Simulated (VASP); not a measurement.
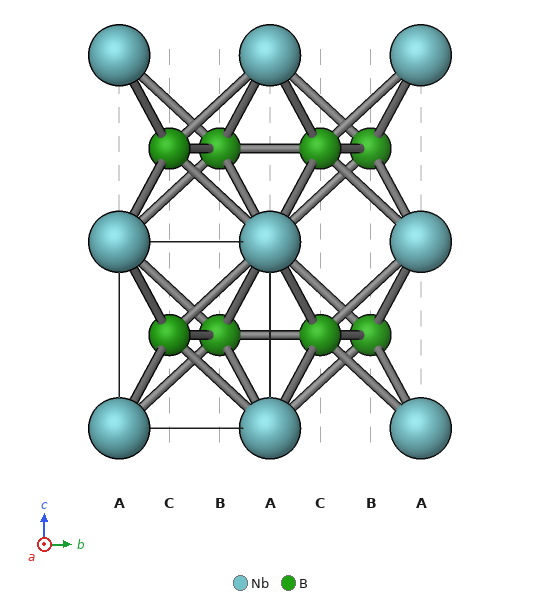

The picture looks along a close-packed row of the hexagonal mesh; c points upwards. The dashed lines mark the three columns A (0, 0), B (1/3, 2/3) and C (2/3, 1/3). The sequence starts with the first layer at or above the cell's origin.

The compound is NbB₂, taken as an entry of the Crystallography Open Database, as set up for an electronic-structure calculation.

Question: List the layers of one repeat.

Answer: Nb(A) – B(B)+B(C) (two layers in 3.31 Å).

Heights of the layers:

| layer | atoms (column) | height (Å) | to next (Å) |
| --- | --- | --- | --- |
| 1 | Nb(A) | 0.00 | 1.65 |
| 2 | B(B)+B(C) | 1.65 | 1.65 |

Timing: the PBE single point behind this (3 atoms in its input) took 16 s (wall time) on one MPI rank of Intel Xeon Platinum 8488C (Sapphire Rapids). The host was shared with other jobs, which can slow a run.
